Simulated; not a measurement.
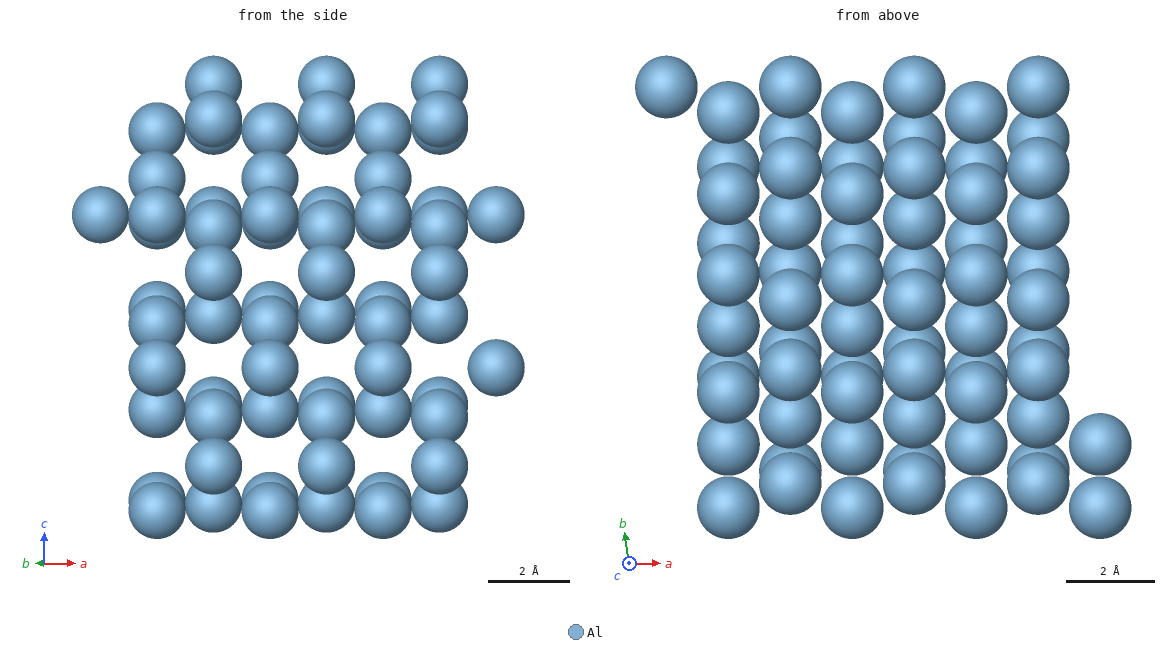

A spheres-only picture of a periodic slab, seen from the side and from above. The surface normal points up in side views; the vacuum is left out. 3×1 cells are drawn in the plane, with atoms at the edges repeated.

The cell holds 20 Al. The slab was cut from bulk Al (P6_3/mmc).

### Read the thickness off the scale bar.

About 11 Å from the lowest to the highest atom.

### Count the planes and say what each contains, starting at the top.

Ten planes: Al / Al / Al / Al / Al / Al / Al / Al / Al / Al.

### Which lattice plane is parallel to the surface?

(1 0 1).

Computational set-up: DFT r2SCAN, scalar-relativistic, plane waves, PAW, a 500 eV plane-wave basis, the zone sampled with 12×4×1 points, Gaussian smearing of 0.1 eV, no spin polarisation.

### Work functions?

4.17 eV at the top and 4.12 eV at the bottom.

The initial geometry was a structure based on an entry of the Materials Project, from which, or from its relaxed cell, a slab was cut. The atoms were relaxed in a fixed cell with DFT r2SCAN, scalar-relativistic, plane waves, PAW.

Run time: the r2SCAN relaxation behind this (20 atoms in its input) took 5.4 min of wall time on 2 threads of Intel Xeon Platinum 8488C (Sapphire Rapids), with a peak memory of 2.8 GiB. The host was shared with other jobs. The program was a development build.
